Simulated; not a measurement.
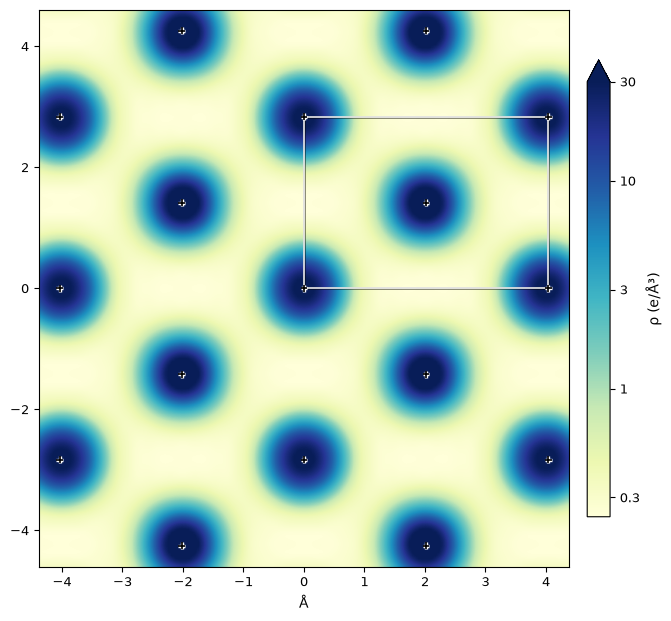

The valence charge density (pseudo) on a plane through atoms (crosses mark nuclei in the plane).

Theory: DFT r2SCAN, scalar-relativistic, plane waves, PAW.

Candidates:
A. TiAl3, a = 3.85 Å, b = 3.85 Å, c = 8.62 Å, α = 90.00°, β = 90.00°, γ = 90.00°. Space group I4/mmm; a cell that goes back to a database of computed crystals (as listed there, or changed since), not necessarily the ambient phase; computed pressure about −2 GPa in this cell; computed without spin polarisation.
B. MoS2, a = 3.13 Å, b = 3.13 Å, c = 17.88 Å, α = 90.00°, β = 90.00°, γ = 120.00°. Space group R-3m; computed pressure about 4 GPa in this cell; the program warned that a starting moment wasn't kept; spin-polarised, but the moments vanished.
C. Fe3Co, a = 4.03 Å, b = 4.03 Å, c = 2.84 Å, α = 90.00°, β = 90.00°, γ = 90.00°. Space group P4/mmm; a cell that goes back to a database of computed crystals (as listed there, or changed since), not necessarily the ambient phase; spin-polarised.

### Which candidate gave the map?

Candidate C: Fe3Co on the (010) plane of the conventional cell, which holds Fe and Co. Fe–Co (2.47 Å): ρ at the midpoint is about 0.34 e/Å³.

Run times: 3 timed runs behind this (r2SCAN single point; inputs of 3 to 4 atoms) took 4.1 to 14 min of wall time each, on one thread of AMD EPYC (Zen 3). Launch command: `dft run input.yaml --threads 1 --pin off --max-ram 2560MiB --backend cpu --events-out ev --progress --plain --runs-dir out`. The hosts were shared, so the times are rough. The program was a development build.
